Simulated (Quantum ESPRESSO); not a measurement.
# A series of single points on Nb

System: Nb (1 atom in the cell).
Method: Kohn-Sham DFT of a periodic cell, PBEsol, PseudoDojo 0.4.1 SR PBEsol standard, no spin polarisation (Quantum ESPRESSO 7.5).

The 7 runs differ only in the geometry, by an even scaling of the cell at fixed fractional positions. The structure derives from an entry of the Crystallography Open Database.

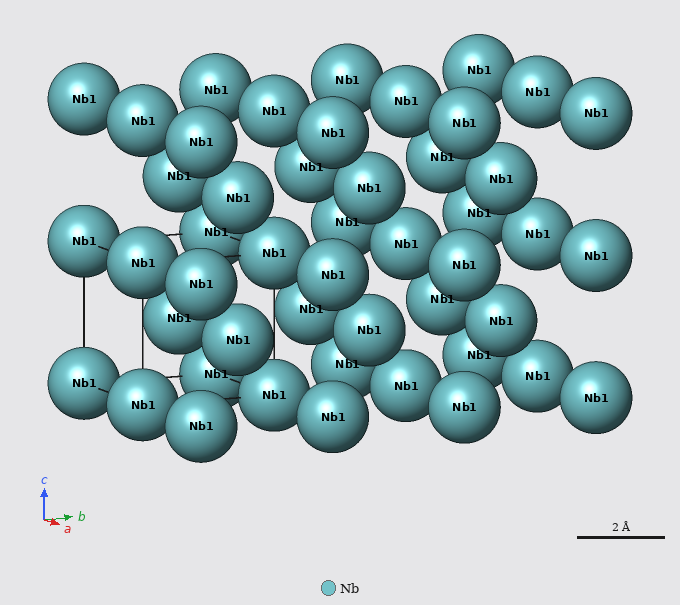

Figure 1. The structure of run 4 (spheres-only view of the cell 2 times as large as that of the calculation, set on its symmetry axes, repeated 2 × 3 × 2, seen slightly off an axis; atoms are numbered from 1 in the order of the input).

**Input of run 4**
```
&CONTROL
  calculation = 'scf'
  prefix = 'pwscf'
  outdir = './tmp'
  pseudo_dir = './pseudo'
  tprnfor = .true.
  tstress = .true.
  disk_io = 'nowf'
/
&SYSTEM
  ibrav = 0
  nat = 1
  ntyp = 1
  ecutwfc = 82
  nbnd = 12
  occupations = 'smearing'
  smearing = 'fd'
  degauss = 0.00367493
/
&ELECTRONS
  conv_thr = 2d-10
  electron_maxstep = 120
  mixing_beta = 0.5
/
ATOMIC_SPECIES
Nb    92.9064 Nb.upf
CELL_PARAMETERS angstrom
  -1.6639500000    1.6639500000    1.6639500000
   1.6639500000   -1.6639500000    1.6639500000
   1.6639500000    1.6639500000   -1.6639500000
ATOMIC_POSITIONS crystal
Nb     0.0000000000    0.0000000000    0.0000000000
K_POINTS automatic
11 11 11 0 0 0
```

Command:
```bash
OMP_NUM_THREADS=1 pw.x -in pw.in > pw.out
```

Lattice vectors (Å) and fractional positions of run 4:
```
  -1.663950    1.663950    1.663950
   1.663950   -1.663950    1.663950
   1.663950    1.663950   -1.663950
Nb  0.000000  0.000000  0.000000
```

Run 2 differs from it as follows:
```diff
-  -1.6639500000    1.6639500000    1.6639500000
-   1.6639500000   -1.6639500000    1.6639500000
-   1.6639500000    1.6639500000   -1.6639500000
+  -1.6414614324    1.6414614324    1.6414614324
+   1.6414614324   -1.6414614324    1.6414614324
+   1.6414614324    1.6414614324   -1.6414614324
```

**Results, with one run withheld**

| run | volume per atom (Å³) | free energy per atom, from the lowest run given (meV) | pressure (GPa) |
| --- | --- | --- | --- |
| 1 | 17.322 | 0.00 | 3.06 |
| 2 | 17.691 | ? | ? |
| 3 | 18.060 | 3.17 | −4.34 |
| 4 | 18.428 | 16.84 | −7.61 |
| 5 | 18.797 | 37.70 | −10.59 |
| 6 | 19.165 | 65.10 | −13.29 |
| 7 | 19.534 | 98.43 | −15.74 |

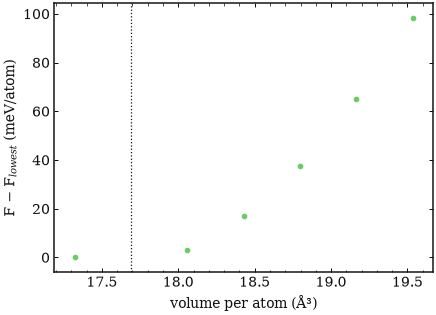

Figure 2. Free energy per atom of the runs given; the dotted line marks run 2.

Estimate the energy of run 2 from the others.

A cubic polynomial in V^(−2/3) (the Birch–Murnaghan form), fitted to the 6 runs given, misses them by at most 0.03 meV per atom. With x = V^(−2/3) − 0.14282 Å⁻², it reads F = 21.797 − 10185 x + 1.0607e+06 x² − 2.1091e+06 x³ (meV per atom). At run 2 it gives −2.72 meV per atom, and the run itself gives −2.67. The slope of the fit gives a pressure −dF/dV of −0.74 GPa there, and the run prints −0.79 GPa. The fit has its minimum at 17.618 Å³ per atom, where V d²F/dV² gives 182 GPa: the bulk modulus at this level, since symmetry fixes the shape and the positions.

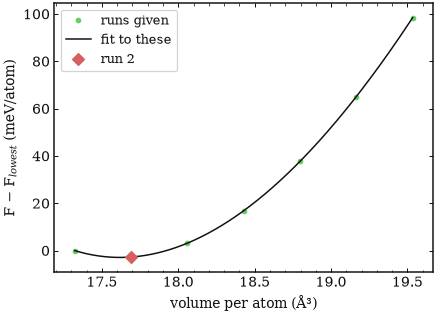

Figure 3. The fit and the withheld run.

**Some lines of the output (run 2)**
```
[...]
     unit-cell volume          =     119.3847 (a.u.)^3
     number of k points=    56  Fermi-Dirac smearing, width (Ry)=  0.0037
     total energy              =    -124.49172761 Ry
     total energy              =    -124.50281465 Ry
     total energy              =    -124.50307594 Ry
     total energy              =    -124.50309225 Ry
     total energy              =    -124.50309433 Ry
     total energy              =    -124.50309437 Ry
     the Fermi energy is    18.1810 ev
!    total energy              =    -124.50309437 Ry
     The total energy is F=E-TS. E is the sum of the following terms:
     Computing stress (Cartesian axis) and pressure
          total   stress  (Ry/bohr**3)                   (kbar)     P=       -7.91
```

Cost: 7 timed runs behind this (PBEsol single point) needed 7.5 to 11 s of wall time each (median 8.9 s), on one thread of Intel Xeon Platinum 8488C (Sapphire Rapids). The hosts were shared with other jobs, which can slow a run.
